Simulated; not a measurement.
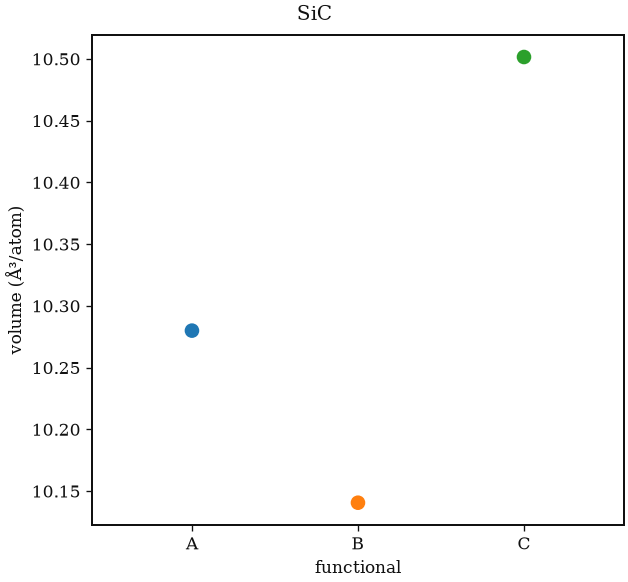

The figure shows the volume by functional for SiC, space group F-43m (No. 216). The labels are replaced by letters. In alphabetical order the cases are: LDA; PBE; PBE+D3(BJ).

Cell as given: a = 3.082 Å, b = 3.082 Å, c = 3.082 Å, α = 60.00°, β = 60.00°, γ = 60.00°; 2 atoms.

How it was computed, with an electronic-structure code: volume and cell lengths of one structure relaxed by several density functionals; plane waves with PAW datasets, Γ-centred k mesh. All runs: no spin polarisation.

```
       setting     value
   occupations  Gaussian
smearing width   0.02 eV
```

The space group named is that of the starting cell.

Q: Which letter stands for which functional?

A: A: PBE+D3(BJ) (10.3 Å³/atom); B: LDA (10.1 Å³/atom); C: PBE (10.5 Å³/atom).

Run times: 3 of the runs behind this (inputs of 2 atoms) took 6.9 to 7.8 s of wall time each, on 1 to 2 threads of Arm Neoverse V2 or Intel Xeon Platinum 8259CL (Skylake/Cascade Lake). The hosts were shared, so the times are rough. The program was a development build.
